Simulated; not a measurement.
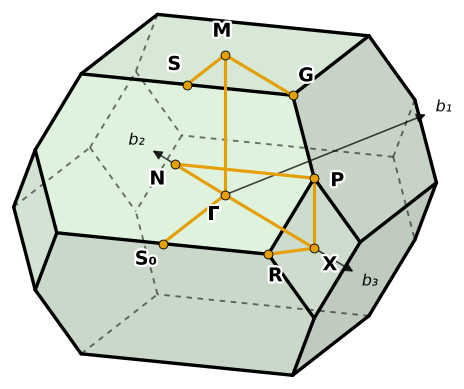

For PbF₄, coordinates from a relaxation with the program, DFT PBE, scalar-relativistic, plane waves, PAW: the figure shows the first Brillouin zone with its special points and a band path. The drawing is computed from the coordinates (standard cell, symmetry found to 0.002 Å).

Labels and path follow the convention of Hinuma et al. (2017), as computed by seekpath; the arrows show the directions of the reciprocal primitive vectors b₁, b₂, b₃.

Question: Which Bravais lattice has this zone?

Answer: A body-centred tetragonal lattice (tI; extended symbol tI2). The zone is a truncated octahedron in its combinatorial type: 14 faces (6 with 4 edges, 8 with 6 edges), 36 edges, 24 vertices.

Question: Write the standard path through the labelled points.

Answer: Γ–X–P–N–Γ–M–S | S₀–Γ | X–R | G–M

Cost: a run of the PBE cell relaxation behind this (5 atoms in its input) took 22 s of wall time on one thread (processor not recorded). The program was a development build.
